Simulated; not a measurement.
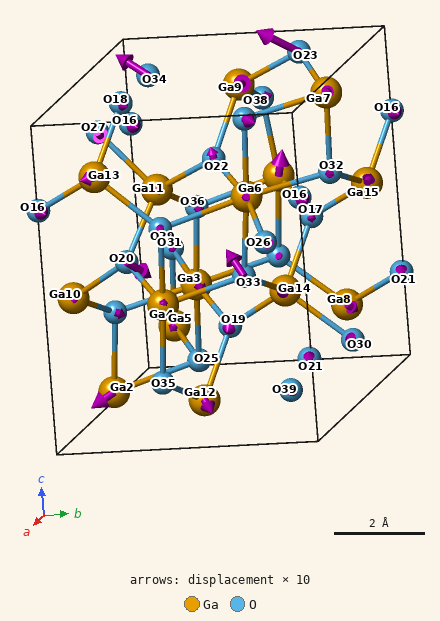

This is a relaxation of a defect cell of composition Ga5O8 (cell charge −3). The starting structure is drawn; purple arrows show the displacements, magnified 10 times.

A ball-and-stick model of the cell of the calculation, seen slightly off an axis.

Level of theory: DFT PBEsol, scalar-relativistic, plane waves, PAW. Set-up: plane-wave cutoff 420 eV; k-point mesh 2 × 2 × 2; occupations gaussian; smearing width 0.02 eV; mesh shifted by (0.5, 0.5, 0.5); collinear spin; atoms relaxed in a fixed cell; force threshold 0.03 eV/Å; at most 40 steps.

What happened in the run?

An O atom moves most: 0.12 Å roughly along [1 −1 1]. By element the largest moves are O 0.12 Å, Ga 0.06 Å. The lattice vectors keep their values. Among the contacts that change: Ga–O 2.119 → 2.189 Å, Ga–O 1.912 → 1.850 Å, Ga–O 2.105 → 2.162 Å, Ga–O 2.012 → 1.955 Å. Among the angles between lasting bonds that change: O–Ga–O 107.8° → 103.2°, O–Ga–O 113.6° → 118.1°, O–Ga–O 112.9° → 117.3°. The energy falls by 0.393 eV per cell of the calculation in 4 geometry steps. Largest force component: 1.5 eV/Å at the start, 0.0035 eV/Å at the end. The program noted that the starting moments weren't kept.

Limits of the set-up: the periodic images lie only 7.5 Å apart, so the values are limited by the cell's size; the cell is charged, on a uniform background, and energies carry no finite-size correction.

Run time: the PBEsol relaxation behind this (39 atoms in its input) needed 1.9 min (wall time) on 8 threads of Arm Neoverse V1, with a peak memory of 3.4 GiB. The command was `dft run input.yaml --threads 8 --pin off --max-ram 16384MiB --backend cpu --events-out ev --progress --plain --runs-dir out`. The host was shared with other jobs. The program was a development build.
